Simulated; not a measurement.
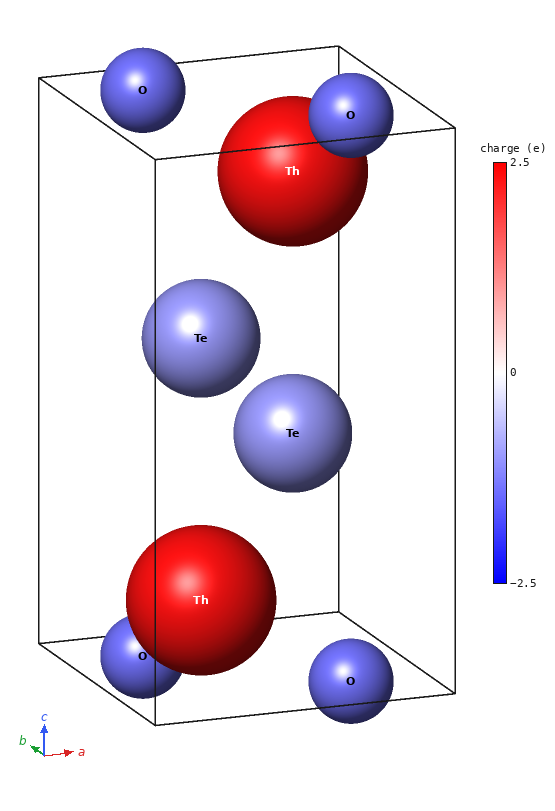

Shown here is a spheres-only view of the crystal, taken slightly off an axis. The simulation cell is drawn as a box. The atoms of this ThTeO cell are coloured by their Bader charge.

The calculation used an electronic-structure code, DFT, PAW plane waves, PBE, spin-orbit, with wavefunction cutoff 420 eV, 6×6×4 k-points, Fermi-Dirac smearing of 0.013 eV, no moments seeded, so the run stays non-magnetic, spinor wavefunctions.

> Who donates electrons here and who accepts them?

Most positive: Th; most negative: O. Charges: about Th +2.3 e; Te -1.0 e; O -1.4 e.

Provenance: a measured structure from the Crystallography Open Database, scaled to 101.4 % of the listed volume; not relaxed. It was run through an electronic-structure code as a DFT input.

Cost: the run behind this (6 atoms in its input) took 1.7 min of wall time on 2 threads (processor not recorded). The program was a development build.
